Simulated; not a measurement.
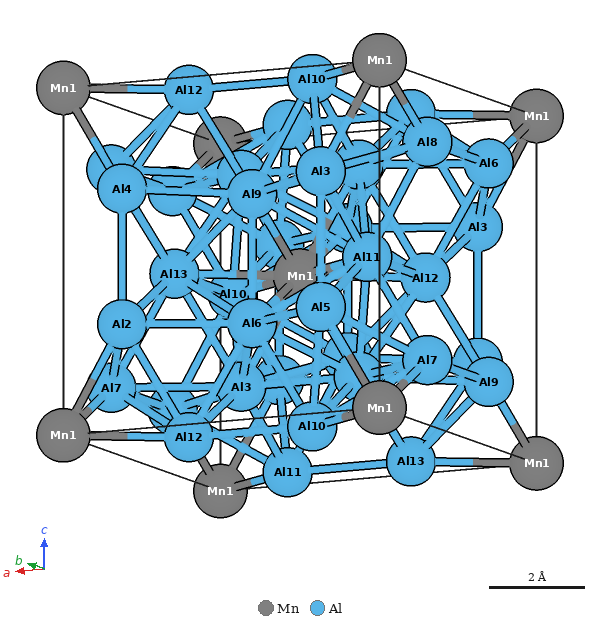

The starting point is crystalline MnAl₁₂ (set up in Im-3). A ball-and-stick model of the conventional cell (2 times the calculation's cell), seen from a free direction. Lengths and directions refer to the drawn axes.

Theory: DFT PBE, scalar-relativistic, plane waves, PAW. Set-up: plane-wave cutoff 420 eV; k-point mesh 8 × 8 × 8; occupations gaussian; smearing width 0.1 eV; no spin polarisation.

Now this is done to it. The volume is changed by −12.0 %. The atoms are relaxed in that cell.

> Predict the response.

Energy change: +82.6 meV per atom. Pressure: 0.0 GPa before, 15.4 GPa after. Cell: a = b = c 7.473 → 7.161 Å (−4.2 %). Volume −12.0 %. The largest moves relative to the cell, 0.026 Å, are those of 12 atoms (Al2, Al3, Al4, Al5 and others). Al7 goes along [0 −3 −2]. Mn stays in place. Near-neighbour distances before and after: Al–Al 2.917 → 2.752 Å, Al–Al 2.768 → 2.631 to 2.651 Å, Al–Mn 2.667 → 2.567 Å, Al–Al 2.812 → 2.717 Å. The space group stays Im-3 (No. 204).

Drawn alike, the variant:

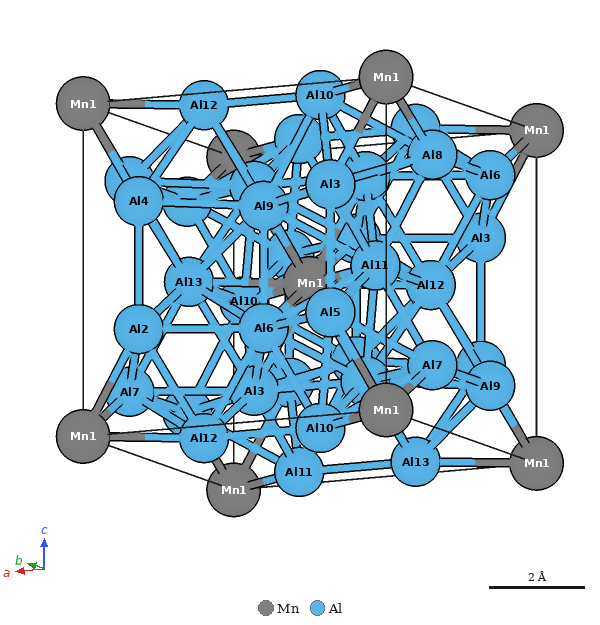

Wall time of the runs with 13 atoms in the input: PBE relaxation, 25 s; PBE cell relaxation, 38 s. They ran on 4 threads of Intel Xeon at 2.7 GHz. Each time covers all that its run computed. The hosts were shared with other jobs. The program was a development build.
